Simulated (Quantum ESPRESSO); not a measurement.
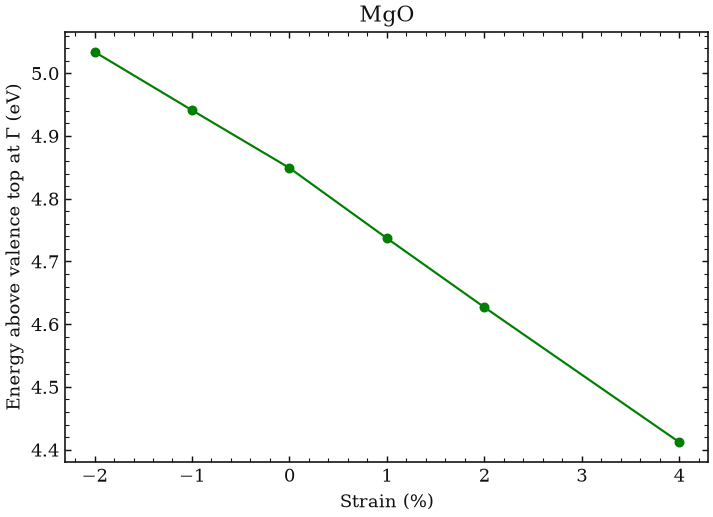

Lowest conduction level at Γ, counted from the valence-band top at Γ.

System: rocksalt MgO, space group Fm-3m, 2 atoms in the primitive cell; unstrained, cubic a = 4.194 Å. The cell is strained along x by the value listed, with the other lengths fixed. The atoms are relaxed in each cell. Method: PBE, SSSP 1.3 efficiency PBE, no spin polarisation, no spin-orbit coupling, 11×11×11 k mesh, 748 eV cutoff (Quantum ESPRESSO 7.5).

How does this level move from −2 % to +4 %?

Γ falls by 0.62 eV.

The values:
```
strain  Γ (eV)  gap on the mesh (eV)
  −2 %    5.03                  5.03
  −1 %    4.94                  4.94
   0 %    4.85                  4.85
  +1 %    4.74                  4.74
  +2 %    4.63                  4.63
  +4 %    4.41                  4.41
```

The strain splits the threefold valence top at Γ, and levels count from its highest part. The relaxation stopped at its first step, so nothing moved. LDA, GGA and most meta-GGA functionals understate gaps. The usual form of MgO is rocksalt.

Run times: 6 timed runs behind this (PBE relaxation; inputs of 2 atoms) took 9.3 to 19 s of wall time each (median 18 s), on one thread of Arm Neoverse V1. Launch command: `OMP_NUM_THREADS=1 pw.x -in pw.in > pw.out`. The hosts were shared with other jobs.
